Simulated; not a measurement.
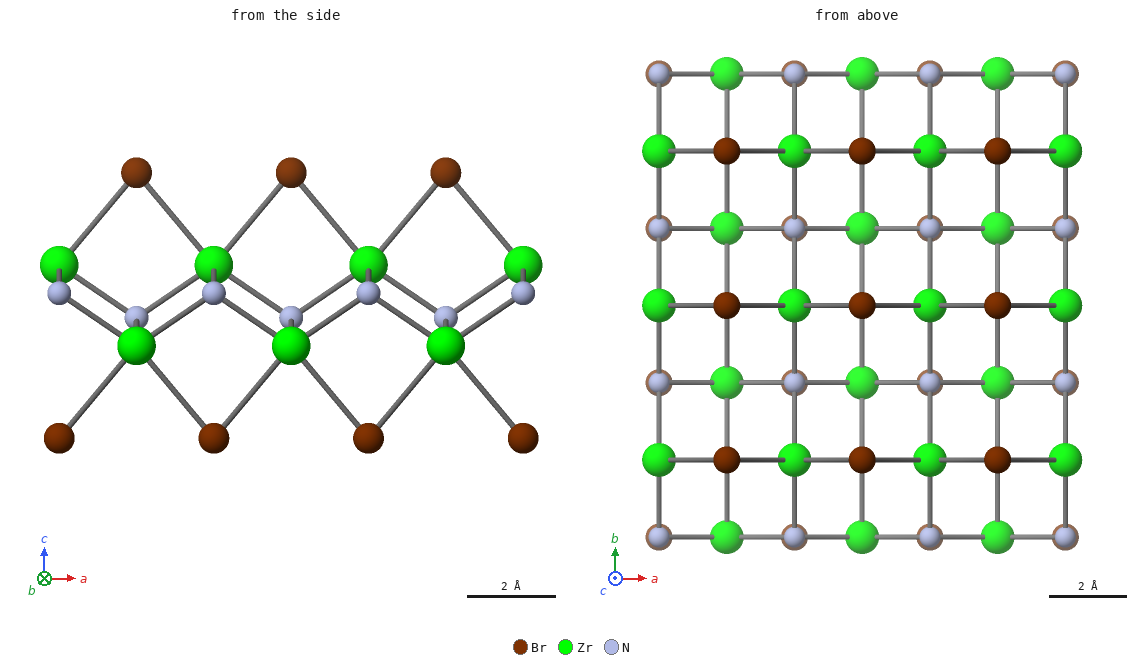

A ball-and-stick picture of a periodic slab, seen from the side and from above. The surface normal points up in side views; the vacuum is left out. 3×3 cells are drawn in the plane, with atoms at the edges repeated.

The cell holds 2 Zr, 2 Br, 2 N.

Are the two faces alike, and what ends them?

Answer. The top face ends in Br, the bottom face in Br. The two faces are alike.

What is the thickness of the slab?

Answer. About 6 Å from the lowest to the highest atom.

How is it built?

Answer. Each Br atom is coordinated by two Zr in a bent arrangement at about 2.7 Å. Zr bonds to four N and two Br (about 2.1 Å to N, 2.7 Å to Br). N is coordinated by four Zr at about 2.1 Å. Some metal-metal contacts may not be counted. The contacts within bonding distance build ZrBrN layers parallel to the surface.

It derives from a structure based on an entry of the Crystallography Open Database, from which a slab or single sheet was cut. The cell was then strained or its atoms displaced on purpose. The atoms were relaxed in a fixed cell with the program, DFT PBE+D3(BJ), scalar-relativistic, plane waves, PAW.

Timing: the PBE+D3(BJ) relaxation behind this (6 atoms in its input) took 66 s of wall time on 2 threads (processor not recorded). The command was `dft run input.yaml --threads 2 --pin off --max-ram 6144MiB --backend cpu --events-out ev --progress --plain --runs-dir out`. The program was a development build.
